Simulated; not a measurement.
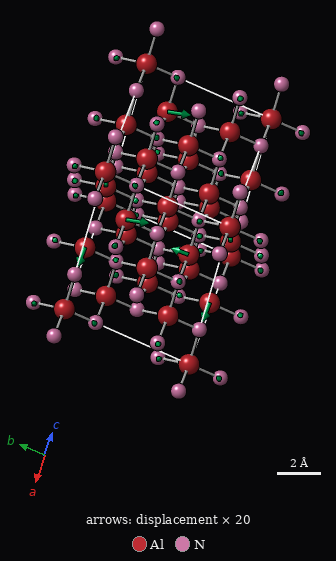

A relaxation of a defect cell of composition Al₁₆N₁₅ (cell charge +1). The starting structure is drawn; green arrows show the displacements, 20 times their true length.

The picture is a ball-and-stick view of the cell of the calculation, seen from a free direction.

Level of theory: DFT PBE, scalar-relativistic, plane waves, PAW; settings changed.

The input:
```yaml
crystal:
  lattice:
    - [-4.4031742015, 4.4031742015, -4.4031742015]
    - [4.4031742015, -4.4031742015, -4.4031742015]
    - [-4.4031742015, -4.4031742015, 4.4031742015]
  atoms:
    - { symbol: Al, position: [0.4970294571, 0.2495270504, 0.2470021675] }
    - { symbol: Al, position: [0.2520176345, 0.2509424644, 0.5006498185] }
    - { symbol: Al, position: [-0.0008358522, 0.2487627792, 0.7492585783] }
    - { symbol: Al, position: [0.754832465, -0.0003317579, 0.2557777221] }
    - { symbol: Al, position: [0.7505520694, 0.2509449939, 0.0021132851] }
    - { symbol: Al, position: [0.4996495204, -0.0021642713, 0.5012025753] }
    - { symbol: Al, position: [0.2497771294, -3.72006e-05, 0.7510847097] }
    - { symbol: Al, position: [0.0010385683, 0.7489818172, 0.2496712834] }
    - { symbol: Al, position: [1.0009873547, 0.9999635825, 0.9998732263] }
    - { symbol: Al, position: [0.7503625029, 0.7511655559, 0.5004583187] }
    - { symbol: Al, position: [0.4995697803, 0.7489795198, 0.7511304748] }
    - { symbol: Al, position: [0.2495878496, 0.5014274779, 0.2506672276] }
    - { symbol: Al, position: [0.2494407483, 0.7524769992, -0.0017377965] }
    - { symbol: Al, position: [-0.0008955656, 0.4984966645, 0.4982237841] }
    - { symbol: Al, position: [0.7481265861, 0.4985021061, 0.7492038451] }
    - { symbol: Al, position: [0.500571456, 0.5014292929, -0.0003122774] }
    - { symbol: "N", position: [0.2513598022, -3.77837e-05, 0.4993679338] }
    - { symbol: "N", position: [6.86549e-05, -3.73438e-05, 0.7501710264] }
    - { symbol: "N", position: [0.7505267588, 0.7492992719, 0.2502426268] }
    - { symbol: "N", position: [0.7492692938, -3.77724e-05, 0.0014640836] }
    - { symbol: "N", position: [0.5001445054, 0.7492988388, 0.500625643] }
    - { symbol: "N", position: [0.2496084901, 0.7495727826, 0.7490341109] }
    - { symbol: "N", position: [6.94422e-05, 0.4999604156, 0.2501637843] }
    - { symbol: "N", position: [-0.0010567867, 0.7495735421, -0.0002918674] }
    - { symbol: "N", position: [0.7487770443, 0.4978696619, 0.498874133] }
    - { symbol: "N", position: [0.5000708957, 0.4999630315, 0.7501682471] }
    - { symbol: "N", position: [0.2493330507, 0.2503481104, 0.2500962164] }
    - { symbol: "N", position: [0.2508679873, 0.502054382, 0.0009654907] }
    - { symbol: "N", position: [0.0011926154, 0.2506271625, 0.500907112] }
    - { symbol: "N", position: [0.7508062238, 0.2506242791, 0.7512898777] }
    - { symbol: "N", position: [0.499997566, 0.2503489197, -0.0005717246] }
  host:
    lattice:
      - [0.0, 2.2015871008, 2.2015871008]
      - [2.2015871008, 0.0, 2.2015871008]
      - [2.2015871008, 2.2015871008, 0.0]
    atoms:
      - { symbol: Al, position: [0.0, 0.0, 0.0] }
      - { symbol: "N", position: [0.75, 0.75, 0.75] }
total_charge: 1
basis:
  ecutwfc: 420
  xc_grid: 1
kpoints:
  mp_grid: { grid: [2, 2, 2], shift: [0.5, 0.5, 0.5] }
hamiltonian:
  xc: pbe
scf:
  occupations: { method: gaussian, width: 0.01 }
  convergence: { dr2_threshold: 1.0e-06 }
output:
  forces: true
  eigenvalues: true
relax:
  adjacent_minimum: "off"
  f_tol: 0.025
  max_steps: 45
```

Command:
```bash
dft run input.yaml --threads 4 --pin off --max-ram 10240MiB --backend cpu --events-out ev --progress --plain --runs-dir out
```

### Which element moves most?

Aluminium: up to 0.061 Å, against 0.015 Å for nitrogen.

### What happened in the run?

The atom that moves furthest is Al13 (0.061 Å roughly along [−2 −3 −2]). Largest moves by element: Al 0.061 Å, N 0.015 Å. The cell stays as it was. Near-neighbour distances that change, for instance: Al4–N20 1.927 → 1.883 Å, Al13–N28 1.920 → 1.884 Å, Al13–N24 1.907 → 1.884 Å, Al1–N27 1.899 → 1.884 Å. Among the angles between lasting bonds that change: Al3–N29–Al4 108.3° → 110.4°. The energy falls by 0.117 eV per cell of the calculation in 2 geometry steps. The largest force component goes from 0.76 to 0.02 eV/Å. Cost: 17 s on 4 threads of Arm Neoverse V1, on a shared host, peak memory 0.83 GiB.

Limits of the set-up: the periodic images lie only 7.6 Å apart, so the values are limited by the cell's size; the cell is charged, on a uniform background, and energies carry no finite-size correction.
